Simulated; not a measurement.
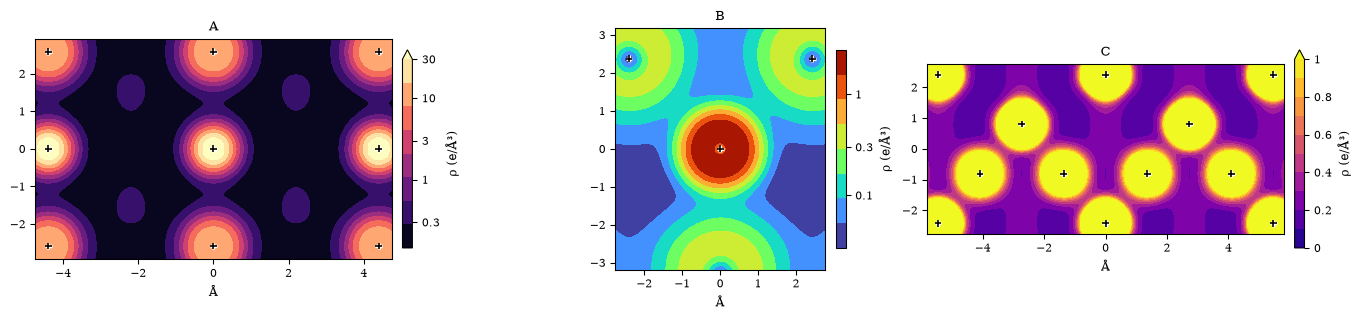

The valence electron density of 3 systems, each on a plane through atoms (crosses mark nuclei in the plane).

Computed with an electronic-structure code, Kohn-Sham DFT of a periodic cell, PBEsol, built-in PAW.

System 1: SrSi, the (100) plane of the conventional cell. Space group P1; changed on purpose from its base cell (atoms moved at random by about 0.05 A); not relaxed (largest force 0.5 eV/Å).

```yaml
crystal:
  lattice:
    - [0.00000, 0.00000, 4.04000]
    - [-4.83000, 0.00000, 0.00000]
    - [2.41500, -5.66500, 0.00000]
  atoms:
    - { symbol: Sr, position: [0.24892, 0.35208, 0.71429] }
    - { symbol: Sr, position: [0.74905, 0.63772, 0.28391] }
    - { symbol: Si, position: [0.24950, 0.06503, 0.13389] }
    - { symbol: Si, position: [0.74420, 0.94061, 0.86638] }
```

System 2: TiO, the (110) plane of the conventional cell. Space group P6₃/mmc; a structure from a database of computed crystals, not necessarily the ambient phase; computed pressure about 5 GPa in this cell.

```
Ti O
1.0
     2.79340    0.00000    0.00000
    -1.39670    2.41915    0.00000
     0.00000    0.00000    5.45385
Ti O
2 2
Direct
  0.66667 0.33333 0.75000
  0.33333 0.66667 0.25000
  0.00000 0.00000 0.50000
  0.00000 0.00000 0.00000
```

System 3: CuPd, the (101̄) plane of the conventional cell. Space group Cmmm; a structure from a database of computed crystals, not necessarily the ambient phase; computed pressure about −8 GPa in this cell.

```
Pd Cu
1.0
     3.03465    0.00000    0.00000
     0.00000    4.39394    0.00000
     0.00000    0.00000    4.18800
Pd Cu
2 2
Direct
  0.00000 0.50000 0.50000
  0.50000 0.00000 0.50000
  0.00000 0.00000 0.00000
  0.50000 0.50000 0.00000
```

**Which map belongs to which system?**

Panel A is system 3, CuPd: the plane holds Pd and Cu. Cu–Pd (2.59 Å): the density is about 0.32 e/Å³ at the midpoint. Panel B is system 1, SrSi: the plane holds Sr and Si. Panel C is system 2, TiO: the plane holds Ti and O. Ti–O (2.11 Å): the density is about 0.45 e/Å³ at the midpoint.

Timing: 3 timed runs behind this (PBEsol single point; inputs of 2 to 4 atoms) needed 3.9 to 15 s of wall time each, on 1 to 2 threads of AMD EPYC 7R13 (Zen 3) or Intel Xeon at 2.3 GHz. Launch command of the longest: `dft run input.yaml --threads 2 --pin off --max-ram 5632MiB --backend cpu --events-out ev --progress --plain --runs-dir out`. The hosts were shared, and the program was a development build.
